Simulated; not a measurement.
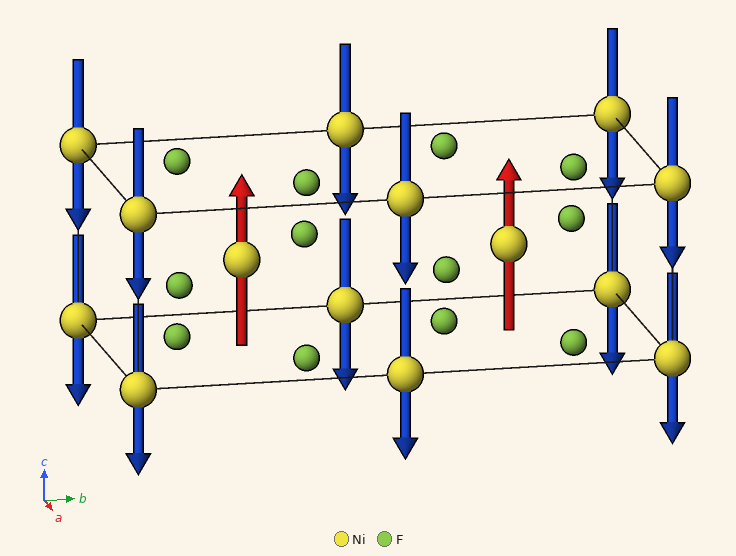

Structure drawing (spheres-only), viewed slightly off an axis. One simulation cell is framed, with atoms on its boundary repeated. Arrows are the site magnetic moments above 0.25 μB (those induced on non-metal atoms are left out); longer means larger, and red and blue are up and down (without spin-orbit coupling the axis itself is arbitrary).

This is the lowest state found for NiF₂. The calculation: DFT, PAW plane waves, r2SCAN, with E_cut = 500 eV, the zone sampled with 4×2×6 points, cold smearing of 0.26 eV, collinear spins.

### How are the moments ordered?

Antiferromagnetic (within this cell). Site moments: 2 Ni +1.7 μB and 2 Ni −1.7 μB. The net spin moment of the whole cell is 0.0 μB.

This is a structure as deposited in the Crystallography Open Database, scaled to 99.8 % of the listed volume, not relaxed. It went into a calculation with the program.

Run time: the run behind this (12 atoms in its input) took 98 s of wall time on 2 threads (processor not recorded). The program was a development build.
